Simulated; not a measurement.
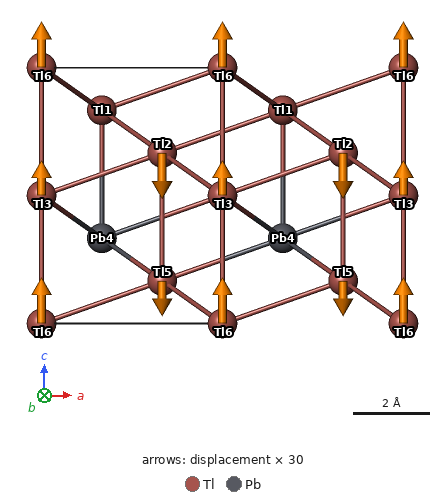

A relaxation of solid Tl5Pb (set up in P-3m1). The starting structure is drawn; orange arrows show the displacements (the part carried along by the change of the cell is left out), magnified 30 times.

A ball-and-stick model of the cell of the calculation, repeated 2 × 1 × 1 with one cell outlined, seen along the b axis.

Case: 1 of 6 Tl sites taken by Pb, cell and atoms relaxed.

All numbers below come from DFT PBE+D3(BJ), scalar-relativistic, plane waves, PAW.

The input:
```yaml
crystal:
  lattice:
    - [-3.9010064602, 3.9010064602, 0.0]
    - [3.9010064602, 0.0, -3.9010064602]
    - [-3.9010064602, -3.9010064602, -3.9010064602]
  atoms:
    - { symbol: Tl, position: [0.3333333333, 0.6666666667, 0.8333333333] }
    - { symbol: Tl, position: [0.6666666667, 0.3333333333, 0.6666666667] }
    - { symbol: Tl, position: [0.0, 0.0, 0.5] }
    - { symbol: Pb, position: [0.3333333333, 0.6666666667, 0.3333333333] }
    - { symbol: Tl, position: [0.6666666667, 0.3333333333, 0.1666666667] }
    - { symbol: Tl, position: [0.0, 0.0, 0.0] }
basis:
  ecutwfc: 420
kpoints:
  mp_grid: { grid: [9, 9, 6] }
hamiltonian:
  xc: pbe
  dispersion: d3bj
scf:
  occupations: { method: gaussian, width: 0.1 }
output:
  forces: true
  stress: true
  eigenvalues: true
relax:
  adjacent_minimum: "off"
  f_tol: 0.015
  max_steps: 60
  cell: { stress_tol: 0.15 }
```

Which element moves most?

Thallium: up to 0.041 Å, against 0.000 Å for lead.

Describe the change and its energy.

After 3 accepted moves (5 points after the start) the energy has fallen by 0.4 meV per atom. The largest force component goes from 0.019 to 0.00042 eV/Å. Pressure: −0.03 GPa at the start and 0.01 GPa at the end. The line search rejected the trial step at point 3 of the run, counted from 0. The SCF was repeated once at an unchanged geometry on a basis and grid sized afresh for the cell, which shifted the energy by less than 0.05 meV per atom at most. The largest moves relative to the cell, 0.041 Å, are those of Tl2 and Tl6. Tl2 goes along −c. Pb stays in place. The drawn cell changes at constant volume: a = b 5.517 → 5.504 Å (−0.2 %), c 6.757 → 6.786 Å (+0.4 %). Among the contacts that change: Tl2–Tl3 3.378 → 3.349 Å, Tl2–Tl5 3.378 → 3.403 Å, Tl1–Pb4 3.378 → 3.393 Å, Tl1–Tl2 3.378 → 3.387 Å. The space group stays P-3m1 (No. 164).

Timing: the PBE+D3(BJ) cell relaxation behind this (6 atoms in its input) took 62 s on one thread (processor not recorded). The program was a development build.
